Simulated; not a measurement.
System: Cu₂O (space group Pn-3m).

How it was computed, with an electronic-structure code: plane-wave DFT, no spin polarisation; energies at scaled volumes of the given cell, shape and fractions fixed, counted from the fit's minimum, third-order Birch-Murnaghan fit. All runs: no spin polarisation.

```tsv
setting	value
k mesh	6×6×6
occupations	Fermi–Dirac
smearing width	0.05 eV
potentials	built-in PAW
```

Settings that differ: r2SCAN: density cutoff 2000 eV, wave cutoff 500 eV; PBE: density cutoff 1680 eV, wave cutoff 420 eV; PBEsol: density cutoff 1680 eV, wave cutoff 420 eV.

Describe the result: the pressure against volume, with one curve for each functional. The cases: r2SCAN; PBE; PBEsol.

The fitted equilibrium volumes, smallest first, are PBEsol 12.547, r2SCAN 12.758, PBE 13.238 Å³/atom. The fitted bulk moduli, smallest first, are PBE 111.2, r2SCAN 127.3, PBEsol 130.6 GPa. For r2SCAN, the pressure falls from 7.46 GPa at volume 12.11 Å³/atom to −7.40 GPa at 13.66 Å³/atom, and changes sign near 12.76 Å³/atom. For PBE, the pressure falls from 12.26 GPa at volume 12.11 Å³/atom to −3.25 GPa at 13.66 Å³/atom, and changes sign near 13.24 Å³/atom.

r2SCAN:
```json
{"volume (Å³/atom)": "12.11", "pressure (GPa)": "7.46"}
{"volume (Å³/atom)": "12.37", "pressure (GPa)": "4.22"}
{"volume (Å³/atom)": "12.63", "pressure (GPa)": "1.34"}
{"volume (Å³/atom)": "12.88", "pressure (GPa)": "-1.23"}
{"volume (Å³/atom)": "13.14", "pressure (GPa)": "-3.53"}
{"volume (Å³/atom)": "13.40", "pressure (GPa)": "-5.57"}
{"volume (Å³/atom)": "13.66", "pressure (GPa)": "-7.40"}
```

PBE:
```json
{"volume (Å³/atom)": "12.11", "pressure (GPa)": "12.26"}
{"volume (Å³/atom)": "12.37", "pressure (GPa)": "8.91"}
{"volume (Å³/atom)": "12.63", "pressure (GPa)": "5.90"}
{"volume (Å³/atom)": "12.88", "pressure (GPa)": "3.22"}
{"volume (Å³/atom)": "13.14", "pressure (GPa)": "0.82"}
{"volume (Å³/atom)": "13.40", "pressure (GPa)": "-1.33"}
{"volume (Å³/atom)": "13.66", "pressure (GPa)": "-3.25"}
```

PBEsol:
```json
{"volume (Å³/atom)": "12.11", "pressure (GPa)": "5.05"}
{"volume (Å³/atom)": "12.37", "pressure (GPa)": "1.95"}
{"volume (Å³/atom)": "12.63", "pressure (GPa)": "-0.80"}
{"volume (Å³/atom)": "12.88", "pressure (GPa)": "-3.25"}
{"volume (Å³/atom)": "13.14", "pressure (GPa)": "-5.42"}
{"volume (Å³/atom)": "13.40", "pressure (GPa)": "-7.35"}
{"volume (Å³/atom)": "13.66", "pressure (GPa)": "-9.07"}
```

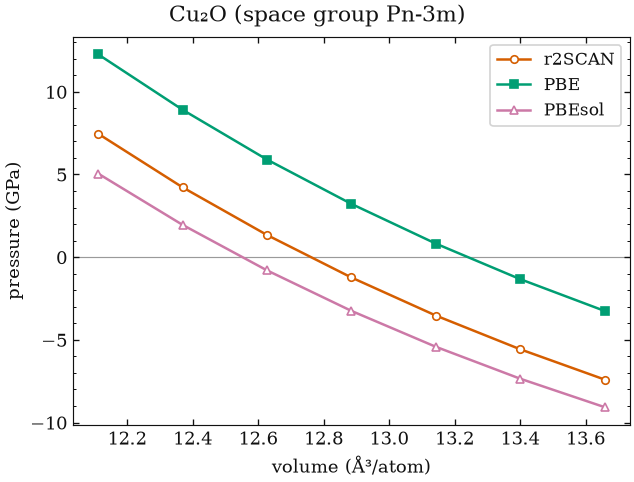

Wall-clock times with 6 atoms in the input: PBEsol single point (7 runs), 2.8 to 3.6 s each; PBE single point (7 runs), 2.8 to 3.9 s each; r2SCAN single point (7 runs), 5.6 to 7.8 s each; PBEsol equation of state, 21 s; PBE equation of state, 23 s; r2SCAN equation of state, 45 s. They ran on one thread of Intel Xeon at 2.3 GHz. This isn't a like-for-like benchmark. The hosts were shared, and the program was a development build.
